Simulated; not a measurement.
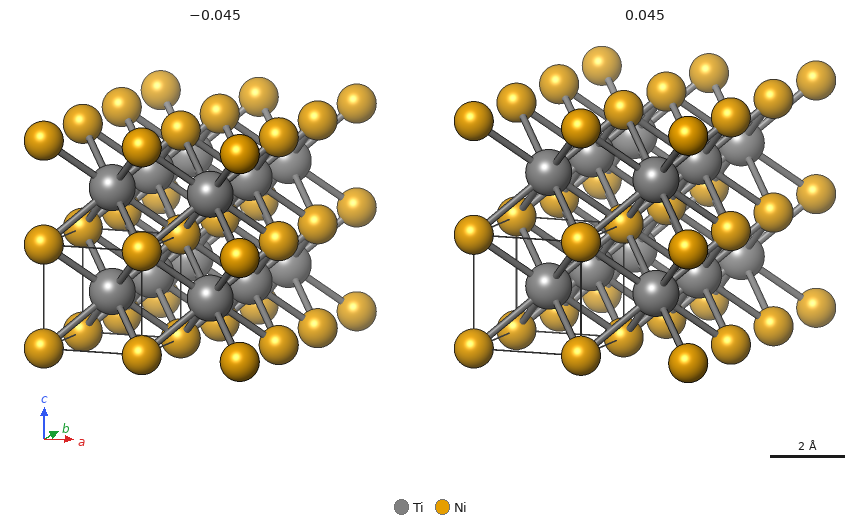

Solid TiNi (set up in Pm-3m), under equal strain along all axes (cell held, atoms fixed by symmetry), with energies (extrapolated to zero smearing) counted from the relaxed crystal, which is the row at zero. The picture shows the first and the last member. Style: ball-and-stick. Shown: the cell of the calculation, repeated 2 × 3 × 2 with one cell outlined, slightly off an axis.

Computed with an electronic-structure code: DFT r2SCAN, scalar-relativistic, plane waves, PAW. (plane-wave cutoff 500 eV; k-point mesh 18 × 18 × 18; occupations gaussian; smearing width 0.1 eV; no spin polarisation)

```tsv
strain	energy (meV/atom)	a (Å)
−0.045	150.00	2.854
−0.03	62.90	2.899
−0.015	14.57	2.944
0.0	0.00	2.989
0.015	?	?
0.03	54.62	3.078
0.045	116.25	3.123
```

One row is withheld. What does the calculation give there?

A parabola through three neighbouring rows (−0.015, 0.0, 0.03) gives, with Lagrange weights, (−0.3333)(14.57) + (1.0000)(0.00) + (0.3333)(54.62) = 13.35 meV/atom. The calculation gives 14.68 meV/atom (a = 3.034 Å). The estimate is 1.33 meV/atom too low. From the first member to the last: Ti–Ti 2.854 → 3.123 Å, Ni–Ti 2.472 → 2.705 Å.

The whole series:

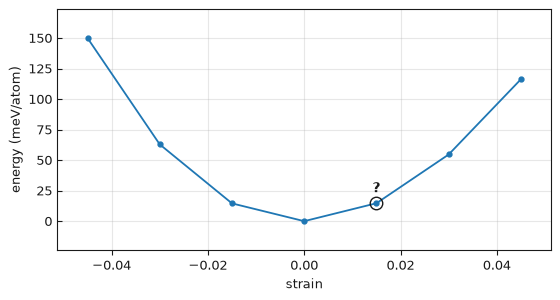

Each member starts from this one structure; whether another phase lies lower wasn't checked.

Limits of the set-up: an element that often carries a moment was run without spin polarisation.

Timing: 7 of the runs behind this (r2SCAN single point; inputs of 2 atoms) took 9.5 to 14 s of wall time each (median 11 s), on one thread of Arm Neoverse V2 or Intel Xeon Platinum 8488C (Sapphire Rapids). Launch command: `dft run input.yaml --threads 1 --pin off --max-ram 2560MiB --backend cpu --events-out ev --progress --plain --runs-dir out`. The hosts were shared with other jobs. The program was a development build.
